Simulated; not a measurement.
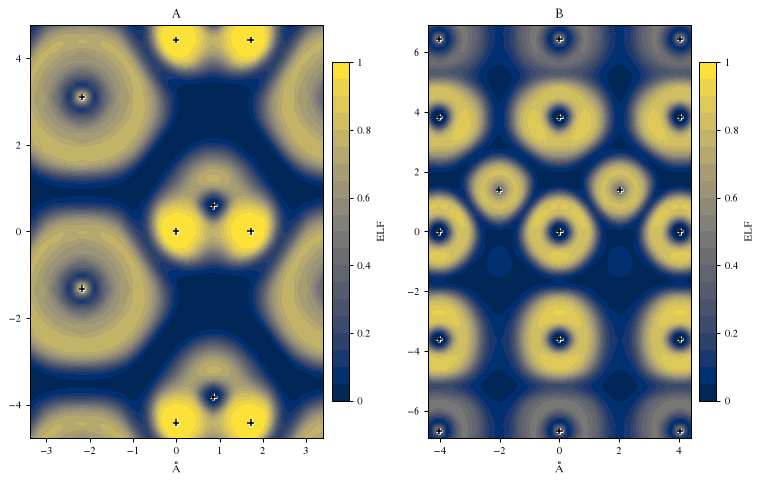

The electron localisation function of 2 systems, each on a plane through atoms (crosses mark nuclei in the plane).

Level of theory: DFT PBEsol, scalar-relativistic, plane waves, PAW.

System 1: La2Bi2S4OF, the (100) plane of the conventional cell. Space group P-4m2; a structure from a database of computed crystals, not necessarily the ambient phase; computed without spin polarisation.

```cif
data_structure
_symmetry_space_group_name_H-M 'P 1'
_symmetry_Int_Tables_number 1
_cell_length_a 4.0384
_cell_length_b 4.0384
_cell_length_c 13.1098
_cell_angle_alpha 90.000
_cell_angle_beta 90.000
_cell_angle_gamma 90.000
_cell_volume 213.81
loop_
_atom_site_label
_atom_site_type_symbol
_atom_site_fract_x
_atom_site_fract_y
_atom_site_fract_z
_atom_site_occupancy
La1 La 0.50000 0.00000 0.10636 1
La2 La 0.00000 0.50000 0.89364 1
Bi1 Bi 0.50000 0.00000 0.61488 1
Bi2 Bi 0.00000 0.50000 0.38512 1
S1 S 0.50000 0.00000 0.38173 1
S2 S 0.00000 0.50000 0.61827 1
S3 S 0.50000 0.00000 0.81479 1
S4 S 0.00000 0.50000 0.18521 1
O1 O 0.50000 0.50000 0.00000 1
F1 F 0.00000 0.00000 0.00000 1
```

System 2: H4IN, the (100) plane of the conventional cell. Space group P4/nmm; a structure from a database of computed crystals, not necessarily the ambient phase.

```yaml
crystal:
  lattice:
    - [6.07347, 0.00000, 0.00000]
    - [0.00000, 6.07347, 0.00000]
    - [0.00000, 0.00000, 4.41739]
  atoms:
    - { symbol: H, position: [0.35866, 0.50000, 0.13622] }
    - { symbol: H, position: [0.64134, 0.50000, 0.13622] }
    - { symbol: H, position: [0.85866, 0.00000, 0.86378] }
    - { symbol: H, position: [0.14134, 0.00000, 0.86378] }
    - { symbol: H, position: [0.50000, 0.35866, 0.86378] }
    - { symbol: H, position: [0.50000, 0.64134, 0.86378] }
    - { symbol: H, position: [0.00000, 0.85866, 0.13622] }
    - { symbol: H, position: [0.00000, 0.14134, 0.13622] }
    - { symbol: I, position: [0.00000, 0.50000, 0.43485] }
    - { symbol: I, position: [0.50000, 0.00000, 0.56515] }
    - { symbol: N, position: [0.50000, 0.50000, 0.00000] }
    - { symbol: N, position: [0.00000, 0.00000, 0.00000] }
```

Q: Which map belongs to which system?

A: Panel A is system 2, H4IN: the plane holds H, I and N. N–H (1.05 Å): the ELF climbs to about 1 towards the hydrogen, as it does in any bond to H; an ordinary covalent bond to hydrogen. Panel B is system 1, La2Bi2S4OF: the plane holds La, Bi, S and F. La–F (2.45 Å): the ELF is about 0.20 at the midpoint and 0.10 at its lowest between the atoms; no localised pair shows between them.

Run times: of two timed runs behind this (PBEsol cell relaxation; inputs of 10 to 12 atoms), the shorter took 7.5 s of wall time and the longer 2.2 min, on 4 to 8 threads of Intel Xeon 6975P-C (Granite Rapids) or Intel Xeon Platinum 8488C (Sapphire Rapids). Launch command of the longer: `dft run input.yaml --threads 4 --pin off --max-ram 10240MiB --backend cpu --events-out ev --progress --plain --runs-dir out`. The hosts were shared, so the times are rough. The program was a development build.
